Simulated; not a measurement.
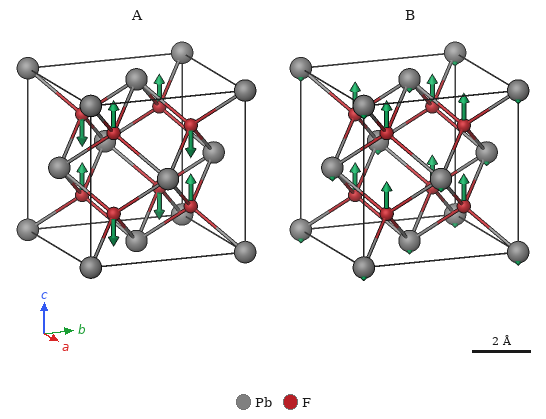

Modes of solid PbF₂ relaxed at 5 GPa, space group Fm-3m (No. 225), at the zone centre (one member of each degenerate set). Displacements are drawn as green arrows; their common scale and sign are arbitrary. The picture is a ball-and-stick view of the conventional cell (4 times the calculation's cell), seen slightly off an axis. Lengths and directions refer to the drawn axes.

Theory: DFT PBE+D3(BJ), scalar-relativistic, plane waves, PAW.

Frequencies are those without the non-analytic (LO–TO) term.

Question: Give the symmetry species and the selection rules of each.

Answer: A is T₂g, Raman-active by symmetry (271 cm⁻¹). B is T₁u, infrared-active by symmetry (141 cm⁻¹). The crystal has a centre of inversion, so no mode is both.

Cost: the PBE+D3(BJ) phonon run behind this needed 82 s on one thread of Arm Neoverse N1, with a peak memory of 0.65 GiB. The host was shared, and the program was a development build.
